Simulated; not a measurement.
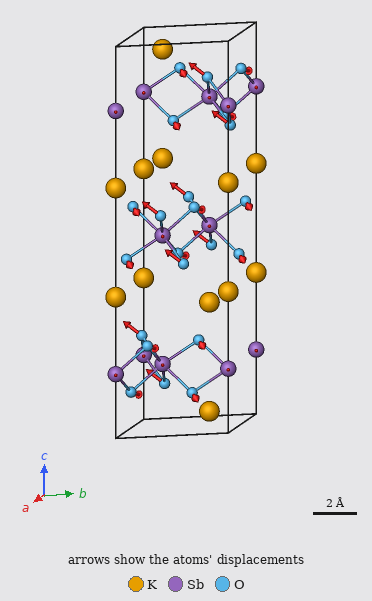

One vibrational mode of a crystal of KSbO3 at the zone centre. The red arrows give the relative displacements of the atoms. A ball-and-stick model of the conventional cell (3 times the calculation's cell), seen slightly off an axis. Lengths and directions refer to the drawn axes. Only the shorter bonds are drawn.

All numbers below come from DFT PBE, scalar-relativistic, plane waves, PAW. Settings: plane-wave cutoff 420 eV; k-point mesh 6 × 6 × 6; occupations gaussian; smearing width 0.05 eV; no spin polarisation.

Frequencies are those without the non-analytic (LO–TO) term.

Q: Give the symmetry, activity and frequency of this mode.

A: This is the E_u mode (doubly degenerate; one member of the set is drawn) at 61.5 meV, optical level 13 of 18, counted from below, infrared-active by symmetry. The K atoms hardly move; it stretches the shortest O–Sb bonds (2.03 Å); the kinetic energy is shared as O 98 %, Sb 2 %.

Timing: the PBE phonon run behind this took 8 min on 2 threads of Arm Neoverse V1, with a peak memory of 0.99 GiB. Launch command: `dft run input.yaml --threads 2 --pin off --max-ram 5120MiB --backend cpu --events-out ev --progress --plain --runs-dir out`. The host was shared, and the program was a development build.
